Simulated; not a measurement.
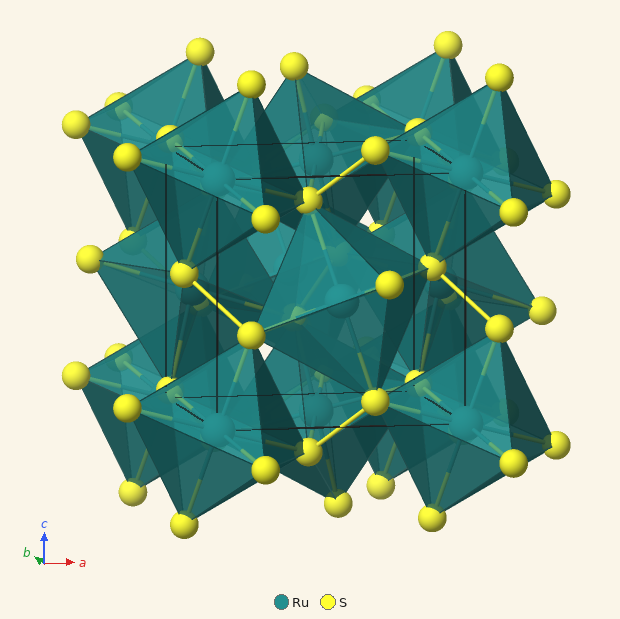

This polyhedral model is shown slightly off an axis. Lines trace the edges of the conventional unit cell. A few atoms beyond the faces are included.

RuS$_{2}$, pyrite, space group Pa-3 (No. 205), a = 5.632 Å, b = 5.632 Å, c = 5.632 Å, α = 90.00°, β = 90.00°, γ = 90.00°. Origin of the cell: a structure listed in the Materials Project. Earlier steps of the study may have refined or changed the cell and positions. A calculation with the program used it as input.

This one geometry was computed with an electronic-structure code (DFT, plane waves, PAW) at five levels of theory: HSE06, PBE, r2SCAN, PBE with spin-orbit coupling and PBE0. It was relaxed beforehand with r2SCAN.

### Which level gives the highest pressure at this volume, and what does that say about its equilibrium volume?

Highest: PBE (1.6 GPa) and PBE with spin-orbit coupling (1.7 GPa), which points to the largest equilibrium volume. Lowest, with the smallest volume: HSE06 (-3.5 GPa) and PBE0 (-3.3 GPa). Levels within 0.5 GPa of each other can't be told apart.

### How does the band gap change with the level of theory?

PBE with spin-orbit coupling: a gap of 0.68 eV, indirect; PBE: a gap of 0.69 eV, indirect; r2SCAN: a gap of 0.88 eV, indirect; HSE06: a gap of 1.74 eV, indirect; PBE0: a gap of 2.44 eV, indirect.

### Collect the results in a table.

| level | cutoff (eV) | k-mesh of the run's cell | gap (eV) | pressure (GPa) |
| --- | --- | --- | --- | --- |
| HSE06 | 420 | 4×4×4 | 1.74 | -3.5 |
| PBE | 420 | 4×4×4 | 0.69 | 1.6 |
| r2SCAN | 500 | 4×4×4 | 0.88 | 0.0 |
| PBE with spin-orbit coupling | 420 | 4×4×4 | 0.68 | 1.7 |
| PBE0 | 420 | 4×4×4 | 2.44 | -3.3 |

Gaps are taken on the k-mesh, the band path or extra points of each run.

Cost: 5 timed runs behind this (inputs of 12 atoms) took 12 s to 2 min of wall time each (median 18 s), on one NVIDIA H100 GPU, with 2 threads of AMD EPYC 7R13 (Zen 3). Of these: r2SCAN single point, 13 s; PBE band structure, 18 s; PBE0 single point, 1.8 min; HSE06 single point, 2 min. Each time covers all that its run computed. The hosts were shared, so the times are rough. The program was a development build.
